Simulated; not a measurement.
System: ZnSe, space group P4/nmm (No. 129).

The given structure:
```yaml
crystal:
  lattice:
    - [4.10770, 0.00000, 0.00000]
    - [0.00000, 4.10770, 0.00000]
    - [0.00000, 0.00000, 6.07035]
  atoms:
    - { symbol: Zn, position: [0.00000, 0.00000, 0.00000] }
    - { symbol: Zn, position: [0.50000, 0.50000, 0.00000] }
    - { symbol: Se, position: [0.00000, 0.50000, 0.24628] }
    - { symbol: Se, position: [0.50000, 0.00000, 0.75372] }
```

Calculation: homogeneous strain of a crystal along one Voigt pattern with engineering shear, fractional coordinates fixed, by plane-wave density functional theory with PAW datasets, free energies less that of the undisturbed cell; scalar-relativistic. Level: PBEsol, no spin polarisation.

wave cutoff 420 eV; k mesh 8×8×6; occupations Gaussian; smearing width 0.05 eV; k shift (0, 0, 0) (mesh steps); start as given; strain pattern (1, -1, 0, 0, 0, 0) (xx yy zz yz xz xy with engineering shear).

Describe the result: the energy change and tensile stress summed over the strain pattern against strain. The strain takes the values −0.04, −0.02, 0.00, 0.01, 0.03.

The energy rises on both sides of the starting structure, which is therefore the lowest of these points. The energy change is 16.15 meV/atom at strain −0.04 and 9.02 meV/atom at 0.03; the lowest computed point is at strain 0.00 (0.00 meV/atom). The tensile stress summed over the strain pattern rises from −5.323 GPa at strain −0.04 to 3.959 GPa at 0.03, and changes sign near 0.00.

```
strain  energy change (meV/atom)  tensile stress summed over the strain pattern (GPa)
 -0.04                     16.15                                               -5.323
 -0.02                      3.99                                               -2.623
  0.00                      0.00                                                0.000
  0.01                      0.99                                                1.307
  0.03                      9.02                                                3.959
```

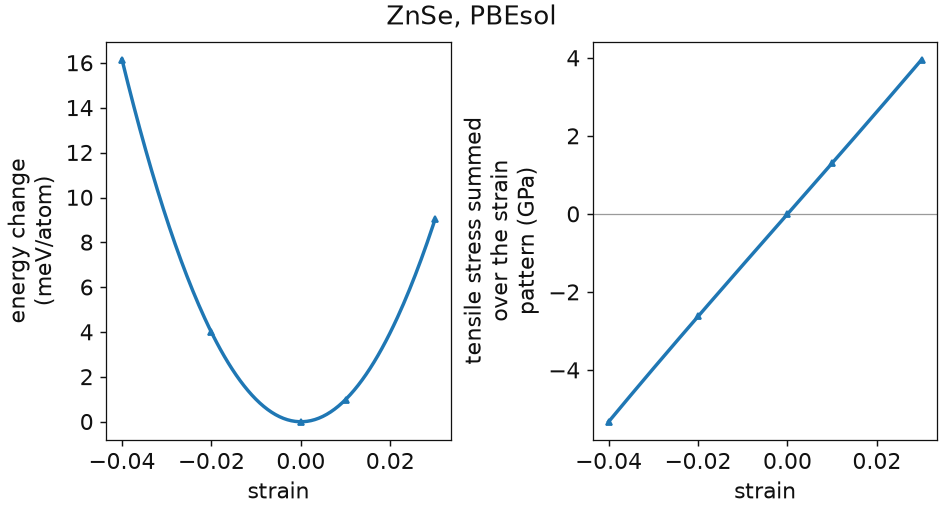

Keep in mind: reference crystal is not relaxed.

Timing: 5 of the runs behind this (PBEsol single point; inputs of 4 atoms) took 15 to 25 s of wall time each (median 25 s), on one thread (processor not recorded). The program was a development build.
